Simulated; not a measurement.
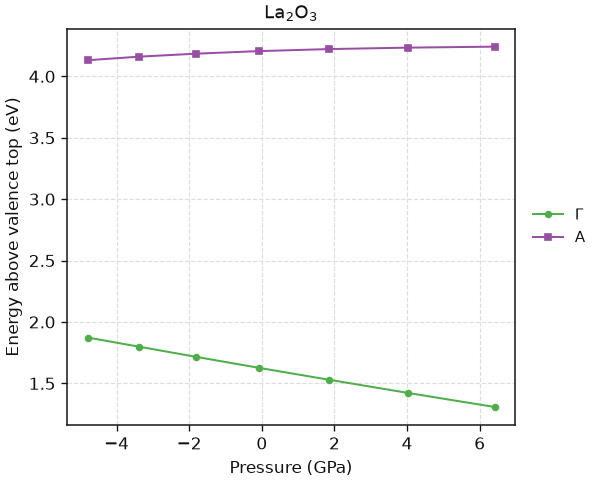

Lowest conduction level at each named k point, counted from the valence-band top at A.

System: La₂O₃, space group P321 (No. 150), 5 atoms in the cell. The cell is scaled at fixed shape and fractional positions. At 23.12 Å³/atom, a = 6.370 Å, c = 3.290 Å (hexagonal axes). Method: PBE, all-electron LAPW, no spin polarisation, no spin-orbit coupling, 5×5×8 k mesh.

### How does each level move from −4.8 GPa to 6.4 GPa?

Γ falls by 0.56 eV and A rises by 0.11 eV.

### What are the pressure coefficients?

Straight lines through the points have slopes of −51 at Γ and +10 at A (meV per GPa).

### Which of these conduction levels is lowest, and does that change?

The lowest is the one at Γ, over the whole range, so among these points the gap stays indirect.

The values:
| pressure | Γ (eV) | A (eV) | volume (Å³/atom) |
| --- | --- | --- | --- |
| −4.8 GPa | 1.87 | 4.13 | 24.51 |
| −3.4 GPa | 1.80 | 4.16 | 24.05 |
| −1.8 GPa | 1.72 | 4.18 | 23.59 |
| −0.1 GPa | 1.63 | 4.21 | 23.12 |
| 1.9 GPa | 1.53 | 4.22 | 22.66 |
| 4.0 GPa | 1.42 | 4.23 | 22.20 |
| 6.4 GPa | 1.31 | 4.24 | 21.74 |

The valence top at A is twofold at −4.8 GPa and single at 6.4 GPa, so the reference level changes its character along the series. Spin-orbit coupling is left out, which matters for La. Semilocal functionals put the empty 4f levels of La too low. LDA, GGA and most meta-GGA functionals understate gaps. The usual form of La2O3 is the A type (P-3m1). The mesh misses K and H, where a smaller gap can lie.

Run times: 7 timed runs behind this (PBE single point; inputs of 5 atoms) took 31 to 38 s of wall time each (median 34 s), on 4 threads of AMD EPYC 7R43 (Zen 3). Launch command: `dft run input.yaml --threads 4 --pin off --max-ram 14336MiB --backend cpu --events-out ev --progress --plain --runs-dir out`. The hosts were shared with other jobs. The program was a development build.
